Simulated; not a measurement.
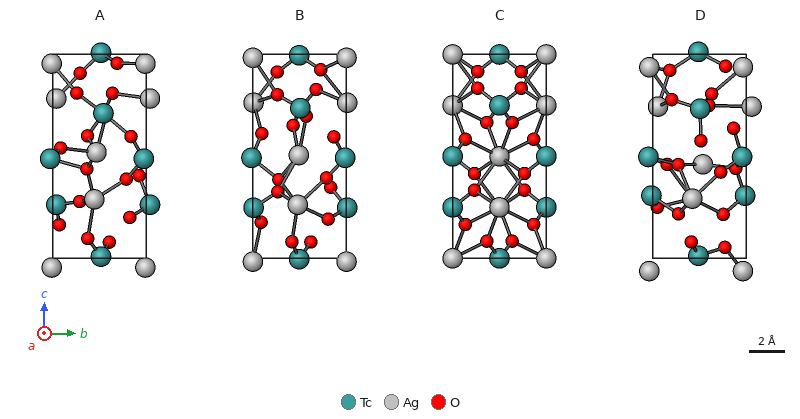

Molecular dynamics of a 24-atom cell of TcAgO₄ (set up in I4_1/a), 168 fs long. The cell was cut from the crystal with space group I4_1/a. 4 frames in shuffled order; frame C is the first. The picture is a ball-and-stick view of the simulation cell, seen along the a axis. Atoms are followed out of the cell. Bonds to atoms that aren't drawn are left out.

Computed with an electronic-structure code, DFT PBE, scalar-relativistic, plane waves, PAW. Set-up: plane-wave cutoff 600 eV; k-point mesh 2 × 2 × 1; Fermi-Dirac smearing 0.36 eV; low-accuracy preset; volume 1.1 times that of the reference cell; Langevin thermostat (NVT); set temperature 4200 K; time step 1.12 fs; friction 0.02 per fs.

### Put the frames in order of time.

C, B, A, D, at 0 fs, 17.9 fs, 58 fs, 168 fs; the root-mean-square distance from the start grows as 0.00, 0.34, 0.68, 1.01 Å. In the second half of the run the atoms are, in the root-mean-square, this far from where they began (common drift taken out): O 1.10 Å, Ag 0.61 Å, Tc 0.49 Å. The run lasts only 168 fs, too short to tell vibration from diffusion.

Limits of the set-up: the program's low-accuracy preset was used.

Cost: the PBE dynamics run behind this (24 atoms in its input) took 22 min (wall time) on 2 threads of Arm Neoverse V2, with a peak memory of 1.4 GiB. Launch command: `dft run input.yaml --threads 2 --pin off --max-ram 5120MiB --backend cpu --events-out ev --progress --plain --runs-dir out`. The host was shared, and the program was a development build.
